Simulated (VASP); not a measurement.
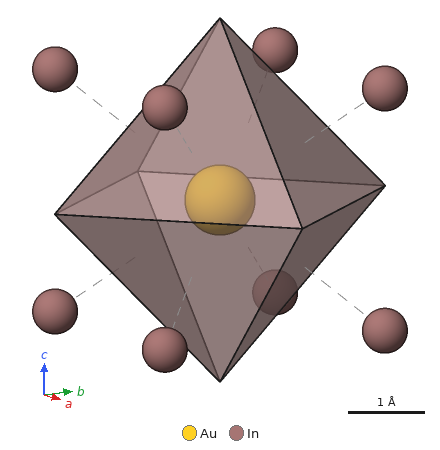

The polyhedron is the computed Voronoi (Dirichlet) cell of the central atom: each face lies in the plane that bisects the line to a neighbour. Central atom: Au (4a) in In₂Au; faces take the colour of the neighbour behind them. Origin: an entry of the Crystallography Open Database, as set up for an electronic-structure calculation.

In2Au, space group Fm-3m (No. 225), a = 6.502 Å, b = 6.502 Å, c = 6.502 Å, α = 90.00°, β = 90.00°, γ = 90.00°

```tsv
site	Wyckoff	x	y	z
Au	4a	0.0000	0.0000	0.0000
In	8c	0.2500	0.2500	0.7500
```

Question: Give the Voronoi index ⟨n3,n4,n5,n6,…⟩ (numbers of faces with 3, 4, 5, 6 … edges).

Answer: 8 faces, index ⟨8,0,0,0⟩: an octahedron.

Question: Tabulate the neighbours by distance and solid angle.

Answer:
| neighbour | faces | distance (Å) | solid angle (% of sphere) |
| --- | --- | --- | --- |
| In | 8 | 2.82 | 100.0 |

Time and hardware: the PBEsol single point behind this (3 atoms in its input) took 17 s on one MPI rank of Intel Xeon 6975P-C (Granite Rapids). Command: `mpirun -np 1 vasp_std > vasp.out`. The host was shared with other jobs.
